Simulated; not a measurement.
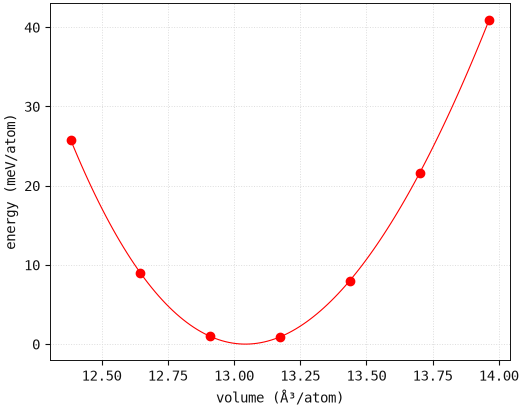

The plot gives the computed energy against volume for ZrC, space group P6_3/mmc (No. 194).

Starting cell:
```
CELL_PARAMETERS angstrom
3.39148 0.00000 0.00000
-1.69574 2.93710 0.00000
0.00000 0.00000 5.29005
ATOMIC_POSITIONS crystal
Zr 0.66667 0.33333 0.75000
Zr 0.33333 0.66667 0.25000
C 0.00000 0.00000 0.50000
C 0.00000 0.00000 0.00000
```

Calculation: all-electron LAPW DFT, no spin polarisation; energies at scaled volumes of the given cell, shape and fractions fixed, counted from the fit's minimum, third-order Birch-Murnaghan fit. Level: r2SCAN.

- k mesh: 9×9×5
- occupations: Fermi–Dirac
- smearing width: 0.05 eV
- potentials: all electron LAPW, scalar relativistic
- program settings: basis error eV/atom 0.002

This calculation gives: equilibrium volume 13.04 Å³/atom and bulk modulus 227 GPa.

Now the level changes from r2SCAN to LDA. Predict the effect.

The equilibrium volume falls from 13.04 to 12.49 Å³/atom (−4.2 %) and the bulk modulus rises from 227 to 245 GPa (+7.9 %).

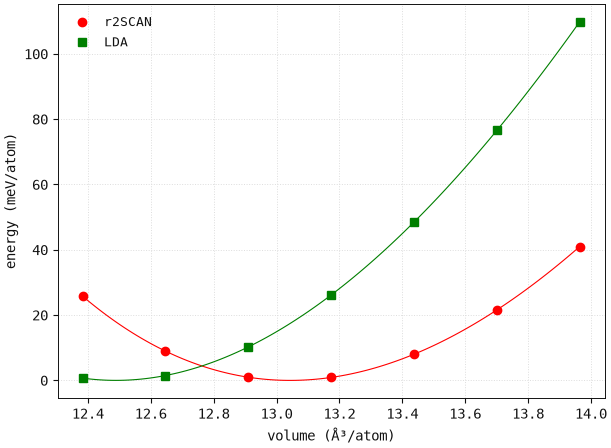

The two results together.

For both, limits of the calculation: the atomic fractions, and in a volume scan the shape, are frozen while scaling, which makes layered, chain and framework solids too stiff.

V0 and the bulk modulus come from third-order Birch–Murnaghan fits.

Wall time of the runs with 4 atoms in the input: LDA equation of state, 82 s; r2SCAN equation of state, 1.7 min. They ran on 2 threads of Arm Neoverse V1. This isn't a like-for-like benchmark. The hosts were shared, and the program was a development build.
